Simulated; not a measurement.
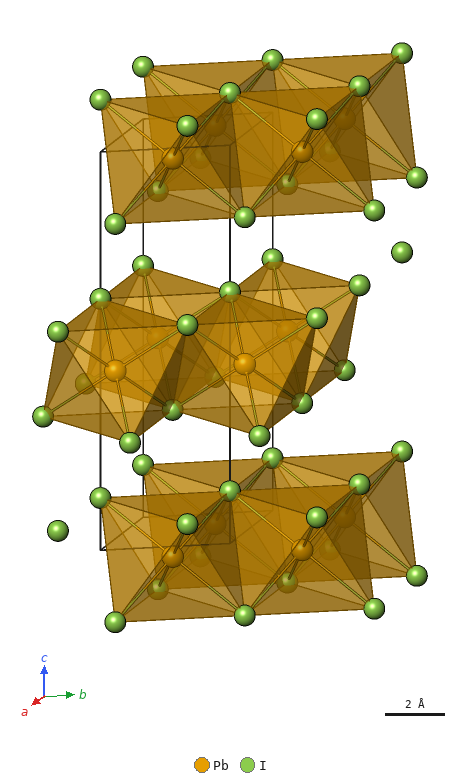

**Figure 1.** The structure as given in the input (polyhedral view of the cell of the calculation, repeated 2 × 2 × 1, seen slightly off an axis; polyhedra are completed across the faces of the cell). An atom can appear more than once, as a periodic image.

Phonon calculation of PbI2 (part 1 of 2)

System: PbI2 (P6₃mc, 6 atoms in the cell).
Method: DFT PBEsol, scalar-relativistic, plane waves, PAW, no spin polarisation.

The structure derives from an entry of the Crystallography Open Database. It belongs to a series of runs on one base structure; here: phonons by finite displacements.

**The program's output**
```
Engine: dft, x86_64-unknown-linux-gnu
Pseudopotentials: kind: paw
Pseudopotential: Pb, paw, valence charge 14, recommended cutoff 420 eV (normal), Pb.paw
Pseudopotential: I, paw, valence charge 17, recommended cutoff 420 eV (normal), I.paw
Functional definition: PBEsol
  exchange = pbesol_x
  correlation = pbesol_c
Crystal: 24 atoms, lattice volume = 1013.189 Å³
Basis set: ecut = 420 eV, 19871 PW (Γ), exchange–correlation on 128×128×192 points (8 copies of the dense FFT grid, shifted against one another)
Bands: 225, of which v1, the nominal top of the filled ones, is band 192 counted from 1 (191 counted from 0)
Symmetry: 48 space group operations
k-points: 6 of 18
Non-local potential: Pb, projectors of the file, l = 0: 2, l = 1: 2, l = 2: 2, l = 3: 2
Non-local potential: I, projectors of the file, l = 0: 2, l = 1: 2, l = 2: 2, l = 3: 2
PAW form: soft (Blöchl's): semilocal exchange-correlation on the pseudo side does not see the compensation charge
PAW frozen core: Pb, regenerated for the run's functional, and the local potential with it (the file was generated under x = pbe(κ = 0.804, μ = 0.2195149727645171), c = pbe(β = 0.06672455060314922))
PAW frozen core: I, regenerated for the run's functional, and the local potential with it (the file was generated under x = pbe(κ = 0.804, μ = 0.2195149727645171), c = pbe(β = 0.06672455060314922))
PAW one-centre angular grid: Pb, 590 points (default); XC on 64 Gauss nodes
PAW one-centre angular grid: I, 590 points (default); XC on 64 Gauss nodes
Initial density: handed on by an earlier stage of this run
Initial wavefunctions: those handed on with the density
Functional: x = pbesol(κ = 0.804, μ = 0.12345679012345678), c = pbesol(β = 0.046)
SCF iter   1: F=—  HF=-212970.863948 eV  |F-HF|=—  |Δ(HF+E_count)|=         —  Δρ=4.54e-8  dr2=3.96e-11  ethr=1.00e-12  ⟨swp⟩=3.0  Hψ=3389  notcnv=0
preconditioner: auto → Resta (q_TF=auto, 2.321 Å⁻¹)  ε∞=2.9  [insulator: Δε(μ)=2.167 eV  Ē_g=12.832 eV  σ=0.050 eV  W_gap=1.00  n_scr=220 (ndim 8)  ℏωp=17.5 eV  f_vac=0.122  D(μ)=0.00/eV (n_scr^D=0)  ε∞_Penn≈2.9]
SCF iter   2: F=-212970.863948 eV  HF=-212970.863948 eV  |F-HF|=8.73e-11  |Δ(HF+E_count)|=  5.82e-11  Δρ=2.60e-8  dr2=1.42e-11  ethr=1.00e-12  ⟨swp⟩=4.0  Hψ=3515  notcnv=0
SCF 1 converged in 2 iterations: F = -212970.863948 eV  dr2 = 1.42e-11
  greatest PAW one-centre occupation: 0.999 electrons in one spin orbital (limit 2), on the I atom at site 21 (counted from 0), in its partial waves of l = 2
Symmetry: 2 space group operations
k-points: 8 of 18 (time reversal used)
iter 1 solved again at ethr=3.61e-9 eV; its pass at ethr=3.10e-3 eV (dr2=1.39e-5 eV) is discarded
SCF iter   1: F=—  HF=-212970.863920 eV  |F-HF|=—  |Δ(HF+E_count)|=         —  Δρ=1.56e-5  dr2=3.02e-6  ethr=3.61e-9  ⟨swp⟩=3.0  Hψ=7607  notcnv=0  defer=8
SCF iter   2: F=—  HF=-212970.863942 eV  |F-HF|=—  |Δ(HF+E_count)|=   2.26e-5  Δρ=7.78e-6  dr2=5.61e-7  ethr=7.86e-10  ⟨swp⟩=2.0  Hψ=2765  notcnv=0  defer=8
SCF iter   3: F=—  HF=-212970.863942 eV  |F-HF|=—  |Δ(HF+E_count)|=   7.32e-8  Δρ=2.94e-6  dr2=2.80e-7  ethr=1.46e-10  ⟨swp⟩=2.0  Hψ=2765  notcnv=0  defer=8
SCF iter   4: F=—  HF=-212970.863942 eV  |F-HF|=—  |Δ(HF+E_count)|=   2.93e-8  Δρ=1.01e-6  dr2=2.54e-8  ethr=7.30e-11  ⟨swp⟩=2.0  Hψ=1906  notcnv=0  defer=8
SCF iter   5: F=—  HF=-212970.863942 eV  |F-HF|=—  |Δ(HF+E_count)|=  4.07e-10  Δρ=3.20e-7  dr2=1.38e-9  ethr=6.62e-12  ⟨swp⟩=2.0  Hψ=2000  notcnv=0  defer=8
SCF iter   6: F=—  HF=-212970.863942 eV  |F-HF|=—  |Δ(HF+E_count)|=  6.11e-10  Δρ=9.01e-8  dr2=1.18e-10  ethr=1.00e-12  ⟨swp⟩=2.0  Hψ=2029  notcnv=0  defer=8
SCF iter   7: F=—  HF=-212970.863942 eV  |F-HF|=—  |Δ(HF+E_count)|=  1.16e-10  Δρ=2.94e-8  dr2=1.07e-11  ethr=1.00e-12  ⟨swp⟩=1.0  Hψ=1589  notcnv=0  defer=8
SCF iter   8: F=-212970.863942 eV  HF=-212970.863942 eV  |F-HF|=0.00e0  |Δ(HF+E_count)|=    0.00e0  Δρ=7.86e-9  dr2=9.33e-13  ethr=1.00e-12  ⟨swp⟩=6.0  Hψ=7720  notcnv=0
SCF 2 converged in 8 iterations: F = -212970.863942 eV  dr2 = 9.33e-13
  greatest PAW one-centre occupation: 0.999 electrons in one spin orbital (limit 2), on the I atom at site 9 (counted from 0), in its partial waves of l = 2
iter 1 solved again at ethr=1.00e-12 eV; its pass at ethr=3.10e-3 eV (dr2=3.25e-10 eV) is discarded
SCF iter   1: F=—  HF=-212970.863917 eV  |F-HF|=—  |Δ(HF+E_count)|=         —  Δρ=2.27e-7  dr2=1.57e-10  ethr=1.00e-12  ⟨swp⟩=3.0  Hψ=7904  notcnv=0
SCF iter   2: F=—  HF=-212970.863940 eV  |F-HF|=—  |Δ(HF+E_count)|=   2.33e-5  Δρ=1.07e-7  dr2=5.09e-11  ethr=1.00e-12  ⟨swp⟩=2.0  Hψ=3029  notcnv=0
SCF iter   3: F=—  HF=-212970.863940 eV  |F-HF|=—  |Δ(HF+E_count)|=  8.73e-11  Δρ=3.29e-8  dr2=1.31e-11  ethr=1.00e-12  ⟨swp⟩=1.0  Hψ=1589  notcnv=0
SCF iter   4: F=-212970.863940 eV  HF=-212970.863940 eV  |F-HF|=0.00e0  |Δ(HF+E_count)|=    0.00e0  Δρ=1.33e-8  dr2=5.03e-12  ethr=1.00e-12  ⟨swp⟩=5.5  Hψ=7133  notcnv=0
SCF 3 converged in 4 iterations: F = -212970.863940 eV  dr2 = 5.03e-12
iter 1 solved again at ethr=1.85e-9 eV; its pass at ethr=3.10e-3 eV (dr2=7.11e-6 eV) is discarded
SCF iter   1: F=—  HF=-212970.863916 eV  |F-HF|=—  |Δ(HF+E_count)|=         —  Δρ=1.59e-5  dr2=5.79e-6  ethr=1.85e-9  ⟨swp⟩=4.1  Hψ=7103  notcnv=0  defer=71
SCF iter   2: F=—  HF=-212970.863939 eV  |F-HF|=—  |Δ(HF+E_count)|=   2.22e-5  Δρ=8.94e-6  dr2=1.02e-6  ethr=1.51e-9  ⟨swp⟩=2.0  Hψ=1930  notcnv=0  defer=71
SCF iter   3: F=—  HF=-212970.863938 eV  |F-HF|=—  |Δ(HF+E_count)|=   5.43e-8  Δρ=4.04e-6  dr2=4.46e-7  ethr=2.66e-10  ⟨swp⟩=2.0  Hψ=1989  notcnv=0  defer=71
SCF iter   4: F=—  HF=-212970.863938 eV  |F-HF|=—  |Δ(HF+E_count)|=   1.81e-8  Δρ=1.55e-6  dr2=7.12e-8  ethr=1.16e-10  ⟨swp⟩=2.0  Hψ=1900  notcnv=0  defer=71
SCF iter   5: F=—  HF=-212970.863938 eV  |F-HF|=—  |Δ(HF+E_count)|=   3.00e-9  Δρ=4.47e-7  dr2=2.99e-9  ethr=1.85e-11  ⟨swp⟩=2.0  Hψ=2017  notcnv=0  defer=71
SCF iter   6: F=—  HF=-212970.863938 eV  |F-HF|=—  |Δ(HF+E_count)|=   2.12e-9  Δρ=1.32e-7  dr2=2.04e-10  ethr=1.00e-12  ⟨swp⟩=2.0  Hψ=2249  notcnv=0  defer=71
SCF iter   7: F=—  HF=-212970.863938 eV  |F-HF|=—  |Δ(HF+E_count)|=  2.62e-10  Δρ=3.92e-8  dr2=2.45e-11  ethr=1.00e-12  ⟨swp⟩=1.1  Hψ=1590  notcnv=0  defer=71
SCF iter   8: F=-212970.863938 eV  HF=-212970.863938 eV  |F-HF|=2.91e-11  |Δ(HF+E_count)|=  8.73e-11  Δρ=1.06e-8  dr2=1.89e-12  ethr=1.00e-12  ⟨swp⟩=6.0  Hψ=7781  notcnv=0
SCF 4 converged in 8 iterations: F = -212970.863938 eV  dr2 = 1.89e-12
iter 1 solved again at ethr=1.00e-12 eV; its pass at ethr=3.10e-3 eV (dr2=2.09e-9 eV) is discarded
SCF iter   1: F=—  HF=-212970.863915 eV  |F-HF|=—  |Δ(HF+E_count)|=         —  Δρ=1.97e-7  dr2=1.56e-10  ethr=1.00e-12  ⟨swp⟩=3.0  Hψ=6970  notcnv=0  defer=58
SCF iter   2: F=—  HF=-212970.863939 eV  |F-HF|=—  |Δ(HF+E_count)|=   2.32e-5  Δρ=9.75e-8  dr2=5.26e-11  ethr=1.00e-12  ⟨swp⟩=2.0  Hψ=3093  notcnv=0  defer=58
SCF iter   3: F=—  HF=-212970.863939 eV  |F-HF|=—  |Δ(HF+E_count)|=  1.46e-10  Δρ=3.16e-8  dr2=1.25e-11  ethr=1.00e-12  ⟨swp⟩=1.0  Hψ=1589  notcnv=0  defer=58
SCF iter   4: F=-212970.863939 eV  HF=-212970.863939 eV  |F-HF|=2.91e-11  |Δ(HF+E_count)|=  5.82e-11  Δρ=1.48e-8  dr2=1.31e-12  ethr=1.00e-12  ⟨swp⟩=5.2  Hψ=6416  notcnv=0
SCF 5 converged in 4 iterations: F = -212970.863939 eV  dr2 = 1.31e-12
  greatest PAW one-centre occupation: 0.999 electrons in one spin orbital (limit 2), on the I atom at site 15 (counted from 0), in its partial waves of l = 2
iter 1 solved again at ethr=3.61e-9 eV; its pass at ethr=3.10e-3 eV (dr2=1.39e-5 eV) is discarded
SCF iter   1: F=—  HF=-212970.863918 eV  |F-HF|=—  |Δ(HF+E_count)|=         —  Δρ=1.55e-5  dr2=3.00e-6  ethr=3.61e-9  ⟨swp⟩=3.0  Hψ=8070  notcnv=0  defer=8
SCF iter   2: F=—  HF=-212970.863940 eV  |F-HF|=—  |Δ(HF+E_count)|=   2.27e-5  Δρ=7.76e-6  dr2=5.60e-7  ethr=7.82e-10  ⟨swp⟩=2.0  Hψ=3125  notcnv=0  defer=8
SCF iter   3: F=—  HF=-212970.863940 eV  |F-HF|=—  |Δ(HF+E_count)|=   7.25e-8  Δρ=2.95e-6  dr2=2.80e-7  ethr=1.46e-10  ⟨swp⟩=2.0  Hψ=3125  notcnv=0  defer=8
SCF iter   4: F=—  HF=-212970.863940 eV  |F-HF|=—  |Δ(HF+E_count)|=   2.93e-8  Δρ=1.01e-6  dr2=2.54e-8  ethr=7.30e-11  ⟨swp⟩=2.0  Hψ=1906  notcnv=0  defer=8
SCF iter   5: F=—  HF=-212970.863940 eV  |F-HF|=—  |Δ(HF+E_count)|=  2.33e-10  Δρ=3.17e-7  dr2=1.41e-9  ethr=6.62e-12  ⟨swp⟩=2.0  Hψ=2007  notcnv=0  defer=8
SCF iter   6: F=—  HF=-212970.863940 eV  |F-HF|=—  |Δ(HF+E_count)|=  6.40e-10  Δρ=9.08e-8  dr2=1.23e-10  ethr=1.00e-12  ⟨swp⟩=2.0  Hψ=2082  notcnv=0  defer=8
SCF iter   7: F=—  HF=-212970.863940 eV  |F-HF|=—  |Δ(HF+E_count)|=  5.82e-11  Δρ=2.96e-8  dr2=1.12e-11  ethr=1.00e-12  ⟨swp⟩=1.0  Hψ=1589  notcnv=0  defer=8
SCF iter   8: F=-212970.863940 eV  HF=-212970.863940 eV  |F-HF|=2.91e-11  |Δ(HF+E_count)|=  5.82e-11  Δρ=7.83e-9  dr2=9.38e-13  ethr=1.00e-12  ⟨swp⟩=6.0  Hψ=7793  notcnv=0
SCF 6 converged in 8 iterations: F = -212970.863940 eV  dr2 = 9.38e-13
  greatest PAW one-centre occupation: 0.999 electrons in one spin orbital (limit 2), on the I atom at site 2 (counted from 0), in its partial waves of l = 2
iter 1 solved again at ethr=1.00e-12 eV; its pass at ethr=3.10e-3 eV (dr2=3.41e-10 eV) is discarded
SCF iter   1: F=—  HF=-212970.863919 eV  |F-HF|=—  |Δ(HF+E_count)|=         —  Δρ=2.30e-7  dr2=1.73e-10  ethr=1.00e-12  ⟨swp⟩=3.0  Hψ=7833  notcnv=0
SCF iter   2: F=—  HF=-212970.863942 eV  |F-HF|=—  |Δ(HF+E_count)|=   2.32e-5  Δρ=1.10e-7  dr2=5.40e-11  ethr=1.00e-12  ⟨swp⟩=2.0  Hψ=3013  notcnv=0
SCF iter   3: F=—  HF=-212970.863942 eV  |F-HF|=—  |Δ(HF+E_count)|=  2.91e-11  Δρ=3.27e-8  dr2=1.27e-11  ethr=1.00e-12  ⟨swp⟩=1.0  Hψ=1589  notcnv=0
SCF iter   4: F=-212970.863942 eV  HF=-212970.863942 eV  |F-HF|=8.73e-11  |Δ(HF+E_count)|=  1.46e-10  Δρ=1.27e-8  dr2=3.74e-12  ethr=1.00e-12  ⟨swp⟩=5.5  Hψ=7071  notcnv=0
SCF 7 converged in 4 iterations: F = -212970.863942 eV  dr2 = 3.74e-12
  greatest PAW one-centre occupation: 0.999 electrons in one spin orbital (limit 2), on the I atom at site 14 (counted from 0), in its partial waves of l = 2
SCF converged after 2 iterations
Free energy (F): -212970.863948 eV
Harris-Foulkes:  -212970.863948 eV  (|F-HF|=8.73e-11)
Internal energy: -212970.863948 eV  (E = F + TS)
E sigma→0 (E₀):  -212970.863948 eV
Fermi energy:    5.997815 eV
--- Per-component energies (eV) ---
  E_band       = -7051.142301
  E_kinetic    = 5317.512486
  E_local      = -44470.687750  (includes V_loc(G=0)·N_el)
  E_nonlocal   = 1391.575266
  E_hartree    = 21566.116185
  E_xc         = -3785.086687
  E_vxc        = -3112.037169  (∫ρ·V_xc dr)
  E_paw        = -157803.981188  (= ΣΔE_a)
  E_vpaw       = -9309.738115  (= ΣTr[D̂ρ^β])
  E_aug_tail   = 0.000563  (compensation charges beyond the density's cutoff)
  E_ewald      = -35193.404030
  E_core_change = 7.091206  (= ΣΔE_core)
  E_smearing   = -0.000000  (= −TS)
  E_closure    = 0.000000  (closes the sum)
  Σ components = -212970.863948   (vs F -212970.863948, Δ=0.00e0)
--- Forces (eV/Å), atoms counted from 1 ---
  atom   1  Pb     0.00000000    -0.00000000    -0.00002984
  atom   2  Pb     0.00000000     0.00000000    -0.00002984
  atom   3  I      0.00000000     0.00000000    -0.00063989
  atom   4  I      0.00000000    -0.00000000    -0.00063989
  atom   5  I      0.00000000    -0.00000000     0.00066965
  atom   6  I      0.00000000     0.00000000     0.00066965
  atom   7  Pb     0.00000000    -0.00000000    -0.00002984
  atom   8  Pb     0.00000000     0.00000000    -0.00002984
  atom   9  I      0.00000000     0.00000000    -0.00063989
  atom  10  I     -0.00000000    -0.00000000    -0.00063989
  atom  11  I     -0.00000000    -0.00000000     0.00066965
  atom  12  I     -0.00000000     0.00000000     0.00066965
  atom  13  Pb    -0.00000000    -0.00000000    -0.00002984
  atom  14  Pb    -0.00000000     0.00000000    -0.00002984
  atom  15  I     -0.00000000     0.00000000    -0.00063989
  atom  16  I      0.00000000    -0.00000000    -0.00063989
  atom  17  I     -0.00000000    -0.00000000     0.00066965
  atom  18  I      0.00000000     0.00000000     0.00066965
  atom  19  Pb    -0.00000000    -0.00000000    -0.00002984
  atom  20  Pb     0.00000000     0.00000000    -0.00002984
  atom  21  I     -0.00000000     0.00000000    -0.00063989
  atom  22  I     -0.00000000    -0.00000000    -0.00063989
  atom  23  I      0.00000000    -0.00000000     0.00066965
  atom  24  I      0.00000000     0.00000000     0.00066965
  max |Σ_I F_I| component: 6.56e-7 eV/Å
--- Band table (eV; the first three rows and the last of 6) ---
  k-point 0: bands = ["-38.9585", "-38.9585", "-38.9585", "-38.9585", "-38.9585", "-38.9585", "-38.9585", "-38.9585", "-38.9585", "-38.9585", "-38.9585", "-38.9585", "-38.9585", "-38.9585", "-38.9584", "-38.9584", "-38.9584", "-38.9583", "-38.9583", "-38.9583", "-38.9583", "-38.9582", "-38.9582", "-38.9582", "-38.9564", "-38.9564", "-38.9564", "-38.9564", "-38.9564", "-38.9564", "-38.9564", "-38.9564", "-38.9564", "-38.9564", "-38.9564", "-38.9564", "-38.9564", "-38.9564", "-38.9563", "-38.9563",
      "-38.9562", "-38.9562", "-38.9561", "-38.9561", "-38.9561", "-38.9561", "-38.9561", "-38.9561", "-38.9540", "-38.9540", "-38.9540", "-38.9540", "-38.9540", "-38.9540", "-38.9540", "-38.9540", "-38.9540", "-38.9540", "-38.9538", "-38.9538", "-38.9538", "-38.9538", "-38.9538", "-38.9538", "-38.9518", "-38.9518", "-38.9518", "-38.9518", "-38.9518", "-38.9518", "-38.9518", "-38.9518", "-38.9518", "-38.9518", "-38.9516", "-38.9516", "-38.9516", "-38.9516", "-38.9516", "-38.9516",
      "-11.1825", "-11.1825", "-11.1825", "-11.1823", "-11.1823", "-11.1823", "-11.1380", "-11.1380", "-11.1380", "-11.1380", "-11.1308", "-11.1308", "-11.1308", "-11.1308", "-11.1308", "-11.1308", "-11.1224", "-11.1224", "-11.1224", "-11.1224", "-11.1224", "-11.1224", "-11.1207", "-11.1206", "-11.1130", "-11.1130", "-11.1130", "-11.1130", "-11.1041", "-11.1041", "-11.1041", "-11.1041", "-11.1041", "-11.1041", "-11.1003", "-11.1003", "-11.1003", "-11.1003", "-11.1003", "-11.1003",
      "-7.3315", "-7.1848", "-6.8132", "-6.6745", "-6.6745", "-6.6745", "-6.6127", "-6.6123", "-6.6123", "-6.6123", "-6.5246", "-6.5246", "-6.5246", "-6.4594", "-6.4594", "-6.4594", "-2.5325", "-2.5325", "-2.5325", "-2.5247", "-2.5247", "-2.5247", "-2.0180", "-1.8481", "1.6002", "1.6002", "1.6002", "1.7557", "1.7557", "1.7557", "2.6199", "2.6199", "2.6199", "2.7897", "2.7897", "2.7897", "2.8463", "2.8463", "2.8463", "2.9993",
      "3.0328", "3.0328", "3.0328", "3.6719", "3.6719", "3.6719", "3.7655", "3.7837", "3.7837", "3.8057", "3.8057", "3.8057", "3.9155", "3.9155", "3.9155", "3.9174", "3.9174", "3.9793", "3.9793", "3.9793", "4.0228", "4.0228", "4.1170", "4.1262", "4.1262", "4.1262", "4.1786", "4.1786", "4.2466", "4.2466", "4.2466", "4.9143", "7.0814", "7.2994", "7.7284", "7.7284", "7.7284", "8.1140", "8.1140", "8.1339",
      "8.1339", "8.1339", "8.1969", "8.1969", "8.5908", "8.5908", "8.5908", "8.8403", "8.8403", "8.8403", "9.0006", "9.0006", "9.0006", "9.0837", "9.0837", "9.0837", "10.0790", "10.0790", "10.0790", "10.4852", "10.4852", "10.4852", "11.0831", "11.1906", "12.3418"]
```

Run time: the PBEsol phonon run behind this took 2.6 min of wall time on 4 threads of Intel Xeon 6975P-C (Granite Rapids), with a peak memory of 4.7 GiB. Launch command: `dft run input.yaml --threads 4 --pin off --max-ram 7168MiB --backend cpu --events-out ev --progress --plain --runs-dir out`. The host was shared, and the program was a development build.
